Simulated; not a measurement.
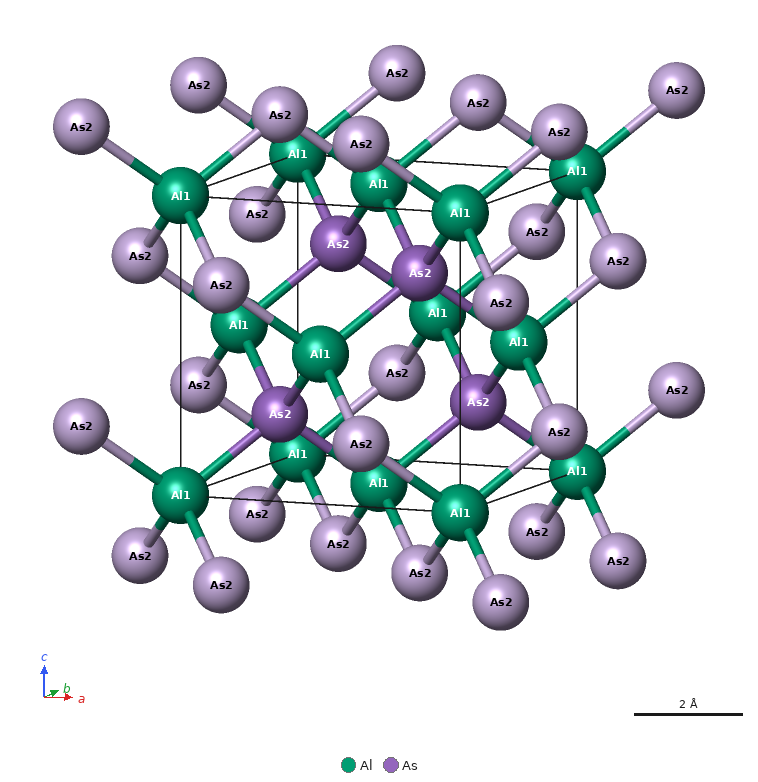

Fig. 1: The starting structure (ball-and-stick view of the cell 4 times as large as that of the calculation, set on its symmetry axes, seen slightly off an axis; neighbours outside the cell are drawn fainter; atoms are numbered from 1 in the order of the input). An atom can appear more than once, as a periodic image.

# Run report: AlAs, geometry relaxation

The run: geometry relaxation of AlAs (2 atoms in the cell). Method and program: DFT LDA, scalar-relativistic, plane waves, PAW, PAW set soft_1, no spin polarisation.

The structure derives from an entry of the Crystallography Open Database. Figures and captions count atoms from 1; the log counts them from 0 in places.

What the program printed
```
Warning: [file] the record states the generating functional pbe (its physics header spells it `PBE`), which answers neither for hamiltonian.xc's functional nor for the lda family's — results may be inconsistent (PPs are generated against a specific XC)
Warning: [file] the record states the generating functional pbe (its physics header spells it `PBE`), which answers neither for hamiltonian.xc's functional nor for the lda family's — results may be inconsistent (PPs are generated against a specific XC)
Engine: dft, aarch64-unknown-linux-gnu
Pseudopotentials: kind: paw
Pseudopotential: Al, paw, valence charge 3, recommended cutoff 420 eV (normal), [file]
Pseudopotential: As, paw, valence charge 15, recommended cutoff 420 eV (normal), [file]
Functional definition: SPW92
  exchange = slater_x
  correlation = pw_c
Crystal: 2 atoms, lattice volume = 45.350 Å³
Basis set: ecut = 420 eV, 893 PW (Γ)
Bands: 13, of which v1, the nominal top of the filled ones, is band 9 counted from 1 (8 counted from 0)
Symmetry: 24 space group operations
Space group: F-43m (ITA 216), of the structure as read, at distance tolerance 3.6e-5 Å
k-points: 29 of 512 (time reversal used)
Non-local potential: Al, projectors of the file, l = 0: 2, l = 1: 2, l = 2: 1
Non-local potential: As, projectors of the file, l = 0: 2, l = 1: 2, l = 2: 3, l = 3: 1
PAW form: soft (Blöchl's): semilocal exchange-correlation on the pseudo side does not see the compensation charge
PAW frozen core: Al, regenerated for the run's functional, and the local potential with it (the file was generated under x = pbe(κ = 0.804, μ = 0.2195149727645171), c = pbe(β = 0.06672455060314922))
PAW frozen core: As, regenerated for the run's functional, and the local potential with it (the file was generated under x = pbe(κ = 0.804, μ = 0.2195149727645171), c = pbe(β = 0.06672455060314922))
PAW one-centre angular grid: Al, 110 points (default); XC on 64 Gauss nodes
PAW one-centre angular grid: As, 590 points (default); XC on 64 Gauss nodes
Initial density: superposition of atomic densities (chi_scale 0.1, normalization cell, long waves kept (reshape's long-wave potential 0.00 eV rms))
Initial wavefunctions: pseudopotential atomic-orbital guess
Functional: x = slater, c = lda
SCF iter   1: F=—  HF=-5287.747978 eV  |F-HF|=—  |Δ(HF+E_count)|=         —  Δρ=3.72e-2  dr2=7.57e-1  ethr=3.10e-3  ⟨swp⟩=5.8  Hψ=2323  notcnv=0
preconditioner: auto → none  [insulator: Δε(μ)=1.907 eV  Ē_g=10.126 eV  σ=0.020 eV  W_gap=1.00  n_scr=14 (ndim 8)  ℏωp=15.6 eV  f_vac=0.000  D(μ)=0.00/eV (n_scr^D=0)  ε∞_Penn≈3.4]
SCF iter   2: F=—  HF=-5287.519507 eV  |F-HF|=—  |Δ(HF+E_count)|=   2.28e-1  Δρ=1.57e-2  dr2=8.33e-2  ethr=3.10e-3  ⟨swp⟩=2.1  Hψ=759  notcnv=0
SCF iter   3: F=—  HF=-5287.494717 eV  |F-HF|=—  |Δ(HF+E_count)|=   2.48e-2  Δρ=4.28e-3  dr2=8.68e-3  ethr=4.63e-4  ⟨swp⟩=2.7  Hψ=737  notcnv=0
SCF iter   4: F=—  HF=-5287.491156 eV  |F-HF|=—  |Δ(HF+E_count)|=   3.56e-3  Δρ=8.94e-4  dr2=2.05e-4  ethr=4.82e-5  ⟨swp⟩=2.1  Hψ=749  notcnv=0
SCF iter   5: F=—  HF=-5287.491113 eV  |F-HF|=—  |Δ(HF+E_count)|=   4.35e-5  Δρ=1.74e-4  dr2=5.22e-6  ethr=1.14e-6  ⟨swp⟩=2.5  Hψ=525  notcnv=0
SCF iter   6: F=—  HF=-5287.491113 eV  |F-HF|=—  |Δ(HF+E_count)|=   4.70e-7  Δρ=2.08e-5  dr2=6.99e-8  ethr=5.56e-10  ⟨swp⟩=3.4  Hψ=1499  notcnv=0
SCF iter   7: F=-5287.491113 eV  HF=-5287.491113 eV  |F-HF|=5.01e-10  |Δ(HF+E_count)|=   2.14e-8  Δρ=9.30e-7  dr2=2.89e-10  ethr=3.89e-10  ⟨swp⟩=5.0  Hψ=1736  notcnv=0
SCF 1 converged in 7 iterations: F = -5287.491113 eV  dr2 = 2.89e-10
  greatest PAW one-centre occupation: 0.999 electrons in one spin orbital (limit 2), on the As atom at site 1 (counted from 0), in its partial waves of l = 2
relax step   1: F+E_penalty+E_count = -5287.49111308 eV  Δ(F+E_penalty+E_count) = +0.000e0 eV  max|allowed force component| = 1.044e-16 eV/Å  Δτ_max = 0.0000 Å  P = -1.235 GPa  Ω = 45.350 Å³  (7 SCF iters, dr2 threshold 1.00e-7 eV, accepted)
Crystal: 2 atoms, lattice volume = 44.688 Å³
Initial density: handed on by an earlier stage of this run
Initial wavefunctions: those handed on with the density
iter 1 solved again at ethr=2.16e-6 eV; its pass at ethr=3.10e-3 eV (dr2=3.89e-4 eV) is discarded
SCF iter   1: F=—  HF=-5287.494263 eV  |F-HF|=—  |Δ(HF+E_count)|=         —  Δρ=7.22e-4  dr2=3.60e-4  ethr=2.16e-6  ⟨swp⟩=2.0  Hψ=2613  notcnv=0
preconditioner: auto → none  [insulator: Δε(μ)=1.339 eV  Ē_g=9.945 eV  σ=0.020 eV  W_gap=1.00  n_scr=14 (ndim 8)  ℏωp=15.7 eV  f_vac=0.001  D(μ)=0.00/eV (n_scr^D=0)  ε∞_Penn≈3.5]
SCF iter   2: F=—  HF=-5287.494134 eV  |F-HF|=—  |Δ(HF+E_count)|=   1.29e-4  Δρ=2.80e-4  dr2=3.77e-5  ethr=2.00e-6  ⟨swp⟩=2.2  Hψ=466  notcnv=0
SCF iter   3: F=—  HF=-5287.494120 eV  |F-HF|=—  |Δ(HF+E_count)|=   1.42e-5  Δρ=6.77e-5  dr2=3.29e-6  ethr=2.10e-7  ⟨swp⟩=2.4  Hψ=633  notcnv=0
SCF iter   4: F=-5287.494118 eV  HF=-5287.494118 eV  |F-HF|=3.56e-8  |Δ(HF+E_count)|=   1.78e-6  Δρ=2.07e-5  dr2=1.17e-7  ethr=1.11e-9  ⟨swp⟩=3.3  Hψ=1630  notcnv=0
SCF 2 converged in 4 iterations: F = -5287.494118 eV  dr2 = 1.17e-7
relax step   2: F+E_penalty+E_count = -5287.49411789 eV  Δ(F+E_penalty+E_count) = -3.005e-3 eV  max|allowed force component| = 2.280e-17 eV/Å  Δτ_max = 0.0000 Å  P = -0.166 GPa  Ω = 44.688 Å³  energy of the carried Pulay correction = +8.259e-5 eV  (4 SCF iters, dr2 threshold 2.00e-7 eV, accepted)
Crystal: 2 atoms, lattice volume = 44.587 Å³
iter 1 solved again at ethr=5.23e-8 eV; its pass at ethr=3.10e-3 eV (dr2=9.41e-6 eV) is discarded
SCF iter   1: F=—  HF=-5287.494185 eV  |F-HF|=—  |Δ(HF+E_count)|=         —  Δρ=1.16e-4  dr2=8.81e-6  ethr=5.23e-8  ⟨swp⟩=2.1  Hψ=2532  notcnv=0
preconditioner: auto → none  [insulator: Δε(μ)=1.325 eV  Ē_g=9.953 eV  σ=0.020 eV  W_gap=1.00  n_scr=14 (ndim 8)  ℏωp=15.7 eV  f_vac=0.001  D(μ)=0.00/eV (n_scr^D=0)  ε∞_Penn≈3.5]
SCF iter   2: F=—  HF=-5287.494182 eV  |F-HF|=—  |Δ(HF+E_count)|=   3.00e-6  Δρ=4.90e-5  dr2=1.06e-6  ethr=4.90e-8  ⟨swp⟩=2.4  Hψ=476  notcnv=0
SCF iter   3: F=—  HF=-5287.494182 eV  |F-HF|=—  |Δ(HF+E_count)|=   3.78e-7  Δρ=1.20e-5  dr2=1.03e-7  ethr=5.90e-9  ⟨swp⟩=2.3  Hψ=623  notcnv=0
SCF iter   4: F=-5287.494182 eV  HF=-5287.494182 eV  |F-HF|=5.55e-10  |Δ(HF+E_count)|=   5.57e-8  Δρ=3.53e-6  dr2=3.12e-9  ethr=3.82e-10  ⟨swp⟩=4.0  Hψ=1192  notcnv=0
SCF 3 converged in 4 iterations: F = -5287.494182 eV  dr2 = 3.12e-9
relax step   3: F+E_penalty+E_count = -5287.49418157 eV  Δ(F+E_penalty+E_count) = -6.368e-5 eV  max|allowed force component| = 3.686e-17 eV/Å  Δτ_max = 0.0000 Å  P = +0.005 GPa  Ω = 44.587 Å³  energy of the carried Pulay correction = +9.530e-5 eV  (4 SCF iters, dr2 threshold 6.88e-8 eV, accepted)
Initial wavefunctions: pseudopotential atomic-orbital guess (no wavefunctions were taken with the density)
iter 1 solved again at ethr=1.41e-7 eV; its pass at ethr=3.10e-3 eV (dr2=2.54e-5 eV) is discarded
SCF iter   1: F=—  HF=-5287.494093 eV  |F-HF|=—  |Δ(HF+E_count)|=         —  Δρ=1.09e-5  dr2=1.50e-8  ethr=1.41e-7  ⟨swp⟩=2.9  Hψ=3340  notcnv=0
preconditioner: auto → none  [insulator: Δε(μ)=1.324 eV  Ē_g=9.952 eV  σ=0.020 eV  W_gap=1.00  n_scr=14 (ndim 8)  ℏωp=15.7 eV  f_vac=0.001  D(μ)=0.00/eV (n_scr^D=0)  ε∞_Penn≈3.5]
SCF iter   2: F=—  HF=-5287.494093 eV  |F-HF|=—  |Δ(HF+E_count)|=   3.52e-7  Δρ=5.80e-6  dr2=5.09e-9  ethr=8.31e-11  ⟨swp⟩=2.2  Hψ=633  notcnv=0
SCF iter   3: F=—  HF=-5287.494093 eV  |F-HF|=—  |Δ(HF+E_count)|=   1.42e-9  Δρ=1.49e-6  dr2=5.74e-10  ethr=2.83e-11  ⟨swp⟩=2.0  Hψ=492  notcnv=0
SCF iter   4: F=-5287.494093 eV  HF=-5287.494093 eV  |F-HF|=1.55e-11  |Δ(HF+E_count)|=  1.05e-10  Δρ=3.94e-7  dr2=1.43e-11  ethr=1.00e-12  ⟨swp⟩=4.2  Hψ=1775  notcnv=0
SCF 4 converged in 4 iterations: F = -5287.494093 eV  dr2 = 1.43e-11
relax step   4: F+E_penalty+E_count = -5287.49409272 eV  Δ(F+E_penalty+E_count) = +8.886e-5 eV  max|allowed force component| = 2.808e-17 eV/Å  Δτ_max = 0.0000 Å  P = +0.002 GPa  Ω = 44.587 Å³  stress off target by 1.91e-3 GPa  SCF on the basis re-selected at this cell (its energy is not comparable with the rows above)  (4 SCF iters)
```

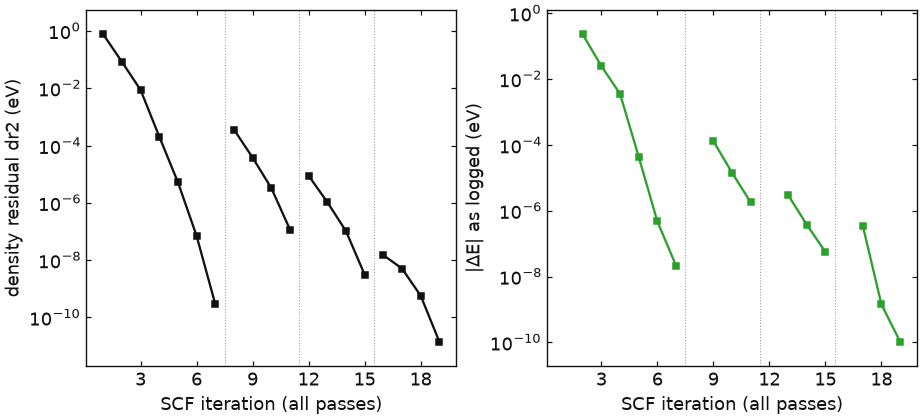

Fig. 2: Convergence of the self-consistent field: density residual dr2 and size of the energy change against the SCF iteration. The dotted lines part the SCF passes of the relaxation: geometry steps, rejected trials and re-solves on a re-selected basis. The passes take 7, 4, 4 and 4 iterations.

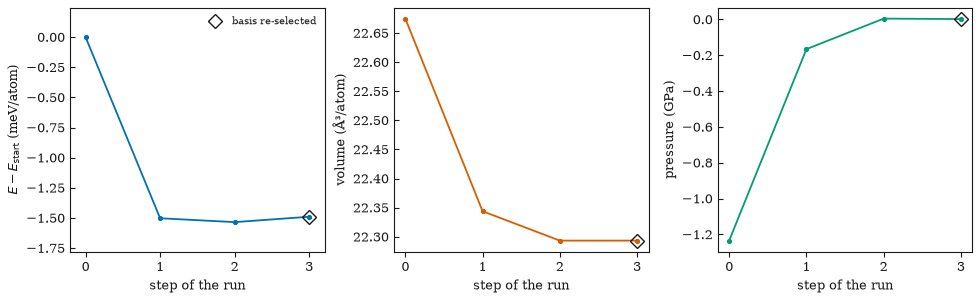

Fig. 3: Progress of the relaxation, step by step (the first geometry is step 0 here and step 1 in the log).

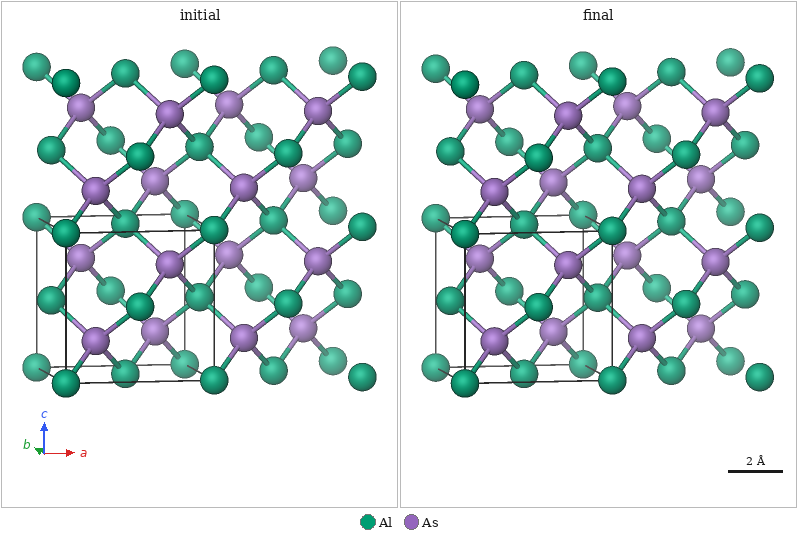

Fig. 4: Before (left) and after (right) the relaxation, at one scale (ball-and-stick view of the cell 4 times as large as that of the calculation, set on its symmetry axes, repeated 2 × 1 × 2, seen slightly off an axis). No atom moves by more than 0.005 Å relative to the cell. The volume changes by −1.7 %, with a = b = c 5.661 → 5.629 Å (−0.6 %). Among the contacts that change: Al1–As2 2.451 → 2.437 Å. The space group stays F-43m (No. 216). Over 2 geometry steps the energy falls by 1.5 meV per atom. All forces vanish by symmetry, so only the cell relaxes. The pressure goes from −1.23 to 0.00 GPa. A last SCF at the same geometry on a re-selected plane-wave basis shifts the energy by +0.0 meV per atom. (Atoms are counted from 1 in the order of the input.)

```
basis re-selected at this cell: Δ(F+E_penalty+E_count) = +8.886e-5 eV, ΔP = -0.003 GPa vs the last step (what re-selecting the basis moved, of the pressure what is left beyond the Pulay correction that the steps carried, after the strain that the cell walked since its last selection, with what the two solves' SCF thresholds leave and, on support functions, any second-order correction that the steps lacked; it is no measure of the basis error at this ecutwfc). This SCF's stress stands 1.91e-3 GPa from its target on what of the cell is left free (relax.cell.stress_tol is 5.00e-2 GPa) and its largest allowed force component is 2.81e-17 eV/Å (relax.f_tol is 5.00e-3 eV/Å): within both
SCF converged after 4 iterations
Free energy (F): -5287.494093 eV
Harris-Foulkes:  -5287.494093 eV  (|F-HF|=1.55e-11)
Internal energy: -5287.494093 eV  (E = F + TS)
E sigma→0 (E₀):  -5287.494093 eV
Fermi energy:    6.707099 eV
--- Per-component energies (eV) ---
  E_band       = -274.265822
  E_kinetic    = 121.813556
  E_local      = -2373.729182  (includes V_loc(G=0)·N_el)
  E_nonlocal   = -378.880893
  E_hartree    = 1291.380282
  E_xc         = -107.992280
  E_vxc        = -103.983246  (∫ρ·V_xc dr)
  E_paw        = -2377.620210  (= ΣΔE_a)
  E_vpaw       = -122.246685  (= ΣTr[D̂ρ^β])
  E_aug_tail   = -0.000017  (compensation charges beyond the density's cutoff)
  E_ewald      = -1464.596295
  E_core_change = 2.130946  (= ΣΔE_core)
  E_smearing   = -0.000000  (= −TS)
  E_closure    = -0.000000  (closes the sum)
  Σ components = -5287.494093   (vs F -5287.494093, Δ=0.00e0)
--- Forces (eV/Å), atoms counted from 1 ---
  atom   1  Al    -0.00000000     0.00000000     0.00000000
  atom   2  As     0.00000000     0.00000000    -0.00000000
  max |Σ_I F_I| component: 5.49e-17 eV/Å
--- Stress (GPa, compression-positive) ---
        0.001912       0.000000       0.000000
        0.000000       0.001912       0.000000
        0.000000       0.000000       0.001912
  P = ⅓ Tr σ = 0.0019 GPa (0.019 kbar)
--- Band table (eV; the first three rows and the last of 29) ---
  k-point 0: bands = ["-28.4862", "-28.4862", "-28.4862", "-28.4750", "-28.4750", "-5.9580", "6.0452", "6.0452", "6.0452", "8.0291", "10.3419", "10.3419", "10.3419"]
  k-point 1: bands = ["-28.4861", "-28.4860", "-28.4860", "-28.4750", "-28.4750", "-5.8029", "4.5865", "5.8826", "5.8826", "8.7979", "10.6260", "10.6260", "10.7304"]
  k-point 2: bands = ["-28.4860", "-28.4857", "-28.4857", "-28.4750", "-28.4750", "-5.3724", "2.6026", "5.5623", "5.5623", "8.6131", "10.9623", "10.9623", "12.4703"]
  k-point 28: bands = ["-28.4858", "-28.4854", "-28.4842", "-28.4753", "-28.4745", "-3.9273", "0.9120", "2.7924", "3.1611", "10.3065", "11.7059", "11.7313", "12.0531"]
--- Relaxed structure (3 steps of the walk, 3 accepted, 1 SCFs on fresh bases) ---
  F+E_penalty+E_count = -5287.49409272 eV   max|allowed force component| = 2.808e-17 eV/Å   (the final SCF, on the basis selected at the relaxed cell)
  cell:  # Å, volume = 44.5866 Å³
    - [1.452181029375243e-33, 2.8144367126535657, 2.8144367126535657]
    - [2.8144367126535657, 2.0381488131582364e-33, 2.8144367126535657]
    - [2.8144367126535657, 2.8144367126535657, 1.8343339318424127e-33]
  atoms:
    - { symbol: Al, position: [3.933819421632528e-34, -4.940310156536706e-34, -4.359097196944152e-34] }
    - { symbol: As, position: [0.7499999999999999, 0.7499999999999999, 0.7499999999999999] }
```

Trajectory as extended XYZ (Å, eV, eV/Å), 4 frames, from step=1 to step=4
```
2
Lattice="0.0000 2.8304 2.8304 2.8304 0.0000 2.8304 2.8304 2.8304 0.0000" Properties=species:S:1:pos:R:3:forces:R:3 step=1 energy=-5287.49111 pressure_GPa=-1.23
Al    0.0000    0.0000    0.0000    0.0000   0.0000   0.0000
As    4.2456    4.2456    4.2456    0.0000   0.0000   0.0000
2
Lattice="0.0000 2.8166 2.8166 2.8166 0.0000 2.8166 2.8166 2.8166 0.0000" Properties=species:S:1:pos:R:3:forces:R:3 step=2 energy=-5287.49412 pressure_GPa=-0.17
Al    0.0000    0.0000    0.0000    0.0000   0.0000   0.0000
As    4.2248    4.2248    4.2248    0.0000   0.0000   0.0000
2
Lattice="0.0000 2.8144 2.8144 2.8144 0.0000 2.8144 2.8144 2.8144 0.0000" Properties=species:S:1:pos:R:3:forces:R:3 step=3 energy=-5287.49418 pressure_GPa=0.00
Al    0.0000    0.0000    0.0000    0.0000   0.0000   0.0000
As    4.2217    4.2217    4.2217    0.0000   0.0000   0.0000
2
Lattice="0.0000 2.8144 2.8144 2.8144 0.0000 2.8144 2.8144 2.8144 0.0000" Properties=species:S:1:pos:R:3:forces:R:3 step=4 energy=-5287.49409 pressure_GPa=0.00
Al    0.0000    0.0000    0.0000    0.0000   0.0000   0.0000
As    4.2217    4.2217    4.2217    0.0000   0.0000   0.0000
```

The run was set up as follows.

The input
```yaml
crystal:
  lattice:
    - [0.0, 2.8304, 2.8304]
    - [2.8304, 0.0, 2.8304]
    - [2.8304, 2.8304, 0.0]
  atoms:
    - { symbol: Al, position: [0.0, 0.0, 0.0] }
    - { symbol: As, position: [0.75, 0.75, 0.75] }
basis:
  ecutwfc: 420
kpoints:
  mp_grid: { grid: [8, 8, 8] }
hamiltonian:
  xc: lda
  pseudopotentials: { kind: paw, paw: { folder: soft_1 } }
scf:
  occupations: { method: gaussian, width: 0.02 }
output:
  forces: true
  stress: true
  eigenvalues: true
relax:
  adjacent_minimum: "off"
  f_tol: 0.005
  max_steps: 80
  cell: { stress_tol: 0.05 }
```

Command:
```bash
dft run input.yaml --threads 1 --pin off --max-ram 3072MiB --backend cpu --events-out ev --progress --plain --runs-dir out
```

Results in brief

| quantity | value |
| --- | --- |
| outcome | converged |
| space group (tolerance 0.01 Å) | F-43m (216) |
| electrons treated | 18 |
| free energy | −5287.4941 eV |
| Fermi energy | 6.707 eV |
| gap on the k-point mesh | 1.32 eV |
| pressure | 0.00 GPa |
| final volume | 44.59 Å³ |
| largest force (length of the vector) at the end | under 0.001 eV/Å |
| final cell | a = 3.980 Å, b = 3.980 Å, c = 3.980 Å, α = 60.00°, β = 60.00°, γ = 60.00° |
| hardware | 1 thread of Arm Neoverse V2, 24 GiB of memory available, shared host |
| wall time | 6.7 s |
| peak memory | 0.29 GiB |

Notes

The program warns: the PAW datasets were made with another functional.
